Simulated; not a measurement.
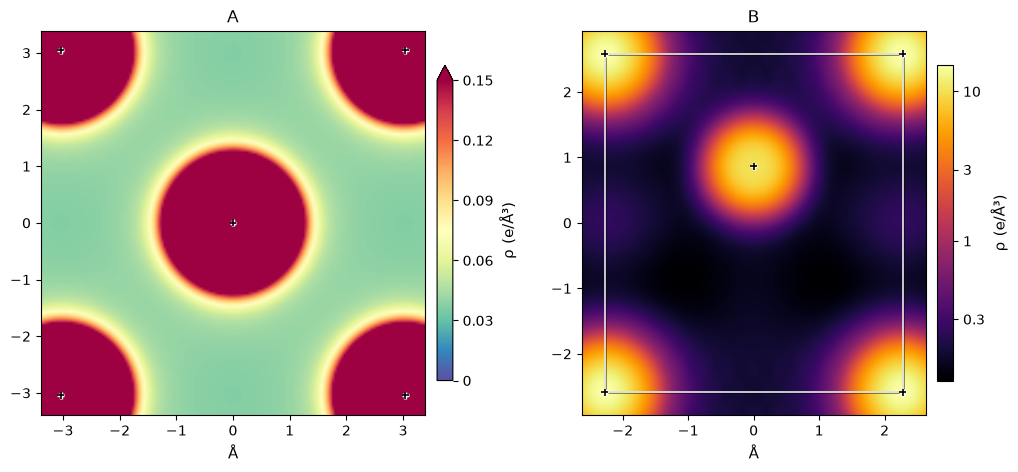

The valence electron density of 2 systems, each on a plane through atoms (crosses mark nuclei in the plane).

Computed with an electronic-structure code, Kohn-Sham DFT of a periodic cell, PBEsol, spin-orbit coupling, built-in PAW.

System 1: Sr, the (100) plane of the conventional cell. Space group Fm-3m.

```
CELL_PARAMETERS angstrom
6.08470 0.00000 0.00000
0.00000 6.08470 0.00000
0.00000 0.00000 6.08470
ATOMIC_POSITIONS crystal
Sr 0.00000 0.00000 0.00000
Sr 0.50000 0.50000 0.00000
Sr 0.50000 0.00000 0.50000
Sr 0.00000 0.50000 0.50000
```

System 2: TiAu, the (110) plane of the conventional cell. Space group P-6m2; a cell that goes back to a database of computed crystals (as listed there, or changed since), not necessarily the ambient phase; computed pressure about −8 GPa in this cell.

```xyz
2
Lattice="2.9865 0.0000 0.0000 -1.4932 2.5864 0.0000 0.0000 0.0000 4.5540" Properties=species:S:1:pos:R:3 pbc="T T T"
Au    0.0000    1.7243    2.2770
Ti    0.0000    0.0000    0.0000
```

### Which map belongs to which system?

Panel A is system 1, Sr: the plane holds Sr. Sr–Sr (4.30 Å): ρ at the midpoint is about 0.04 e/Å³. Panel B is system 2, TiAu: the plane holds Au and Ti. Ti–Au (2.86 Å): ρ at the midpoint is about 0.27 e/Å³, with its minimum of 0.23 e/Å³ about 1.2 Å from Ti.

Of two timed runs behind this (PBEsol band structure with spin-orbit coupling), the shorter needed 5.9 s of wall time and the longer 26 s, on 2 threads of AMD EPYC 7R43 (Zen 3) or Intel Xeon Platinum 8488C (Sapphire Rapids). Launch command: `dft run input.yaml --threads 2 --pin off --max-ram 5632MiB --backend cpu --events-out ev --progress --plain --runs-dir out`. The hosts were shared with other jobs. The program was a development build.
